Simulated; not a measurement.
## TiAl$_{2}$: one change and its effect

System: TiAl$_{2}$ (6 atoms in the cell).
Method of run A: DFT PBEsol, scalar-relativistic, plane waves, PAW, no spin polarisation.

The structure derives from an entry of the Crystallography Open Database. Text and figures count atoms from 1; the logs count them from 0 in places.

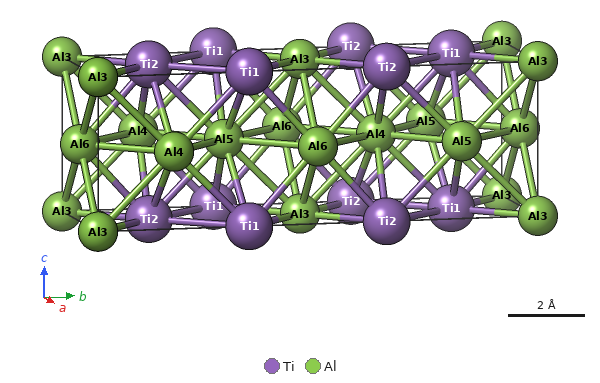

Fig. 1: The structure as given in the input (ball-and-stick view of the cell 2 times as large as that of the calculation, set on its symmetry axes, seen slightly off an axis; atoms are numbered from 1 in the order of the input). An atom can appear more than once, as a periodic image.

The input, run A:
```yaml
crystal:
  lattice:
    - [1.9503339404, -6.0262766716, 0.0]
    - [1.9503339404, 6.0262766716, 0.0]
    - [0.0, 0.0, 4.1511841014]
  atoms:
    - { symbol: Ti, position: [0.6562199824, 0.3437800176, 0.0] }
    - { symbol: Ti, position: [0.3437800176, 0.6562199824, 0.0] }
    - { symbol: Al, position: [0.0, 0.0, 0.0] }
    - { symbol: Al, position: [0.8270962382, 0.1729037618, 0.5] }
    - { symbol: Al, position: [0.1729037618, 0.8270962382, 0.5] }
    - { symbol: Al, position: [0.5, 0.5, 0.5] }
basis:
  ecutwfc: 420
kpoints:
  mp_grid: { grid: [14, 14, 12] }
hamiltonian:
  xc: pbesol
scf:
  occupations: { method: gaussian, width: 0.15 }
output:
  forces: true
  stress: true
  eigenvalues: true
```

Launched with:
```bash
dft run input.yaml --threads 1 --pin off --max-ram 2560MiB --backend cpu --events-out ev --progress --plain --runs-dir out
```

Hardware: 1 thread of Intel Xeon @ 2.50GHz (Skylake/Cascade Lake), 189 GiB of memory available, shared host.

Output, shortened to warnings, some set-up lines, iterations and results (run A):
```
Basis set: ecut = 420 eV, 1915 PW (Γ), exchange–correlation on 90×90×60 points (8 copies of the dense FFT grid, shifted against one another)
Symmetry: 8 space group operations
k-points: 399 of 2352
Initial density: superposition of atomic densities (neutral atoms: chi_scale 0, normalization atom), corrected by the library's trained network
[...]
SCF iter   1: F=—  HF=-7048.499981 eV  |F-HF|=—  |Δ(HF+E_count)|=         —  Δρ=3.80e-3  dr2=1.02e-2  ethr=1.77e-3  ⟨swp⟩=6.0  Hψ=47473  notcnv=0
SCF iter   2: F=—  HF=-7048.497576 eV  |F-HF|=—  |Δ(HF+E_count)|=   2.40e-3  Δρ=1.87e-3  dr2=3.33e-3  ethr=2.83e-5  ⟨swp⟩=2.0  Hψ=18576  notcnv=0
SCF iter   3: F=—  HF=-7048.496886 eV  |F-HF|=—  |Δ(HF+E_count)|=   6.90e-4  Δρ=3.50e-4  dr2=1.84e-4  ethr=9.26e-6  ⟨swp⟩=2.7  Hψ=15664  notcnv=0
SCF iter   4: F=—  HF=-7048.496850 eV  |F-HF|=—  |Δ(HF+E_count)|=   3.55e-5  Δρ=4.47e-5  dr2=2.07e-6  ethr=5.12e-7  ⟨swp⟩=2.1  Hψ=12792  notcnv=0
SCF iter   5: F=—  HF=-7048.496857 eV  |F-HF|=—  |Δ(HF+E_count)|=   6.98e-6  Δρ=1.25e-5  dr2=1.35e-7  ethr=5.75e-9  ⟨swp⟩=2.1  Hψ=13369  notcnv=0
SCF iter   6: F=-7048.496857 eV  HF=-7048.496857 eV  |F-HF|=5.52e-9  |Δ(HF+E_count)|=   2.11e-8  Δρ=2.66e-6  dr2=8.54e-9  ethr=2.78e-10  ⟨swp⟩=6.7  Hψ=35572  notcnv=0
SCF 1 converged in 6 iterations: F = -7048.496857 eV  dr2 = 8.54e-9
SCF converged after 6 iterations
Free energy (F): -7048.496857 eV
Harris-Foulkes:  -7048.496857 eV  (|F-HF|=5.52e-9)
Internal energy: -7048.467010 eV  (E = F + TS)
E sigma→0 (E₀):  -7048.481934 eV
Entropy (-TS):   -0.029847 eV (-4.974 meV/atom)
Fermi energy:    9.956577 eV
--- Per-component energies (eV) ---
  E_band       = -330.309161
  E_kinetic    = 637.612032
  E_local      = -2373.225390  (includes V_loc(G=0)·N_el)
  E_nonlocal   = 61.918186
  E_hartree    = 1030.577285
  E_xc         = -351.874710
  E_vxc        = -360.757216  (∫ρ·V_xc dr)
  E_paw        = -3865.219786  (= ΣΔE_a)
  E_vpaw       = -357.007871  (= ΣTr[D̂ρ^β])
  E_aug_tail   = 0.000222  (compensation charges beyond the density's cutoff)
  E_ewald      = -2188.610174
  E_core_change = 0.355325  (= ΣΔE_core)
  E_smearing   = -0.029847  (= −TS)
  E_closure    = -0.000000  (closes the sum)
  Σ components = -7048.496857   (vs F -7048.496857, Δ=0.00e0)
--- Forces (eV/Å), atoms counted from 1 ---
  atom   1  Ti     0.00000000    -0.11138574    -0.00000000
  atom   2  Ti     0.00000000     0.11138574     0.00000000
  atom   3  Al     0.00000000     0.00000000     0.00000000
  atom   4  Al     0.00000000     0.00869279     0.00000000
  atom   5  Al     0.00000000    -0.00869279    -0.00000000
  atom   6  Al    -0.00000000     0.00000000     0.00000000
  max |Σ_I F_I| component: 2.78e-17 eV/Å
--- Stress (GPa, compression-positive) ---
       -2.712696       0.000000       0.000000
        0.000000      -2.465341      -0.000000
        0.000000      -0.000000      -8.135534
  P = ⅓ Tr σ = -4.4379 GPa (-44.379 kbar)
```

For run B the input was changed thus:
```diff
-    - [0.0, 0.0, 4.1511841014]
+    - [0.0, 0.0, 4.0320113521]
```

How does run B compare with run A?

With the same functional and potentials, run B lies 16.4 meV per atom lower. The pressure goes from −4.44 to −1.61 GPa. The largest force goes from 0.111 to 0.039 eV/Å. The volume per atom goes from 16.26 to 15.80 Å³. The number of SCF iterations is the same. The plane waves at Γ go from 1915 to 1863.

Output, shortened to warnings, some set-up lines, iterations and results (run B):
```
Basis set: ecut = 420 eV, 1863 PW (Γ), exchange–correlation on 90×90×54 points (8 copies of the dense FFT grid, shifted against one another)
Symmetry: 8 space group operations
k-points: 399 of 2352
Initial density: superposition of atomic densities (neutral atoms: chi_scale 0, normalization atom), corrected by the library's trained network
[...]
SCF iter   1: F=—  HF=-7048.598684 eV  |F-HF|=—  |Δ(HF+E_count)|=         —  Δρ=3.83e-3  dr2=1.11e-2  ethr=1.77e-3  ⟨swp⟩=6.0  Hψ=47440  notcnv=0
SCF iter   2: F=—  HF=-7048.596006 eV  |F-HF|=—  |Δ(HF+E_count)|=   2.68e-3  Δρ=1.90e-3  dr2=3.76e-3  ethr=3.09e-5  ⟨swp⟩=1.9  Hψ=17764  notcnv=0
SCF iter   3: F=—  HF=-7048.595138 eV  |F-HF|=—  |Δ(HF+E_count)|=   8.68e-4  Δρ=3.52e-4  dr2=1.97e-4  ethr=1.04e-5  ⟨swp⟩=2.6  Hψ=14839  notcnv=0
SCF iter   4: F=—  HF=-7048.595094 eV  |F-HF|=—  |Δ(HF+E_count)|=   4.38e-5  Δρ=5.06e-5  dr2=2.81e-6  ethr=5.47e-7  ⟨swp⟩=2.0  Hψ=12820  notcnv=0
SCF iter   5: F=—  HF=-7048.595203 eV  |F-HF|=—  |Δ(HF+E_count)|=   1.10e-4  Δρ=1.52e-5  dr2=2.17e-7  ethr=7.81e-9  ⟨swp⟩=2.0  Hψ=13016  notcnv=0
SCF iter   6: F=-7048.595203 eV  HF=-7048.595203 eV  |F-HF|=7.09e-9  |Δ(HF+E_count)|=   3.88e-8  Δρ=2.94e-6  dr2=1.09e-8  ethr=2.78e-10  ⟨swp⟩=7.0  Hψ=37289  notcnv=0
SCF 1 converged in 6 iterations: F = -7048.595203 eV  dr2 = 1.09e-8
SCF converged after 6 iterations
Free energy (F): -7048.595203 eV
Harris-Foulkes:  -7048.595203 eV  (|F-HF|=7.09e-9)
Internal energy: -7048.565782 eV  (E = F + TS)
E sigma→0 (E₀):  -7048.580493 eV
Entropy (-TS):   -0.029421 eV (-4.904 meV/atom)
Fermi energy:    10.299746 eV
--- Per-component energies (eV) ---
  E_band       = -317.669272
  E_kinetic    = 640.886134
  E_local      = -2339.892404  (includes V_loc(G=0)·N_el)
  E_nonlocal   = 62.355644
  E_hartree    = 1019.525717
  E_xc         = -353.220806
  E_vxc        = -362.501384  (∫ρ·V_xc dr)
  E_paw        = -3865.672419  (= ΣΔE_a)
  E_vpaw       = -357.564863  (= ΣTr[D̂ρ^β])
  E_aug_tail   = 0.000221  (compensation charges beyond the density's cutoff)
  E_ewald      = -2212.903194
  E_core_change = 0.355325  (= ΣΔE_core)
  E_smearing   = -0.029421  (= −TS)
  E_closure    = 0.000000  (closes the sum)
  Σ components = -7048.595203   (vs F -7048.595203, Δ=0.00e0)
--- Forces (eV/Å), atoms counted from 1 ---
  atom   1  Ti    -0.00000000    -0.03919262    -0.00000000
  atom   2  Ti     0.00000000     0.03919262     0.00000000
  atom   3  Al     0.00000000    -0.00000000     0.00000000
  atom   4  Al    -0.00000000    -0.00192429     0.00000000
  atom   5  Al     0.00000000     0.00192429    -0.00000000
  atom   6  Al     0.00000000     0.00000000     0.00000000
  max |Σ_I F_I| component: 1.73e-18 eV/Å
--- Stress (GPa, compression-positive) ---
       -0.970487       0.000000       0.000000
        0.000000      -0.881852      -0.000000
        0.000000      -0.000000      -2.975935
  P = ⅓ Tr σ = -1.6094 GPa (-16.094 kbar)
```

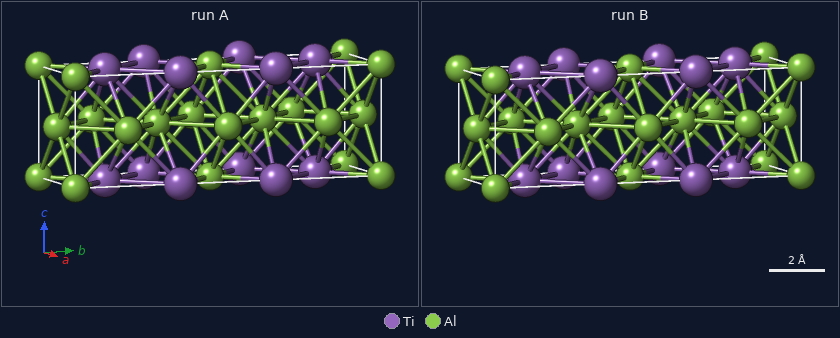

Fig. 2: The two input geometries at one scale (ball-and-stick view of the cell 2 times as large as that of the calculation, set on its symmetry axes, seen slightly off an axis). No atom moves by more than 0.005 Å relative to the cell. The volume changes by −2.9 %, with a stays at 3.901 Å, b stays at 12.053 Å, c 4.151 → 4.032 Å (−2.9 %). Among the contacts that change: Al–Ti 2.802 → 2.759 Å, Al–Al 2.848 → 2.805 Å, Al–Ti 2.855 → 2.812 Å, Al–Ti 2.924 → 2.882 Å.

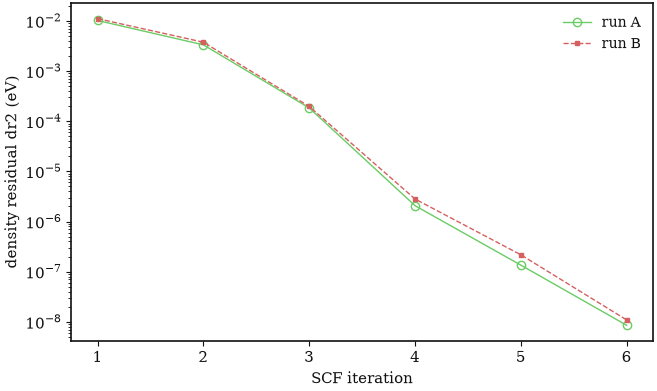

Fig. 3: Convergence of the two runs: density residual dr2 against the SCF iteration. Run A takes 6 iterations in all, and run B takes 6.

The two runs side by side:

| quantity | run A | run B |
| --- | --- | --- |
| outcome | converged | converged |
| free energy per atom (eV) | −1174.7495 | −1174.7659 |
| energy per atom, smearing taken to zero (eV) | −1174.7470 | −1174.7634 |
| gap on the mesh (eV) | 0.00 | 0.00 |
| pressure (GPa) | −4.44 | −1.61 |
| volume per atom (Å³) | 16.26 | 15.80 |
| largest force (eV/Å) | 0.111 | 0.039 |
| SCF iterations | 6 | 6 |
| irreducible k-points | 399 | 399 |
| plane waves at Γ | 1915 | 1863 |
| wall time (shared host) | 89 s | 87 s |
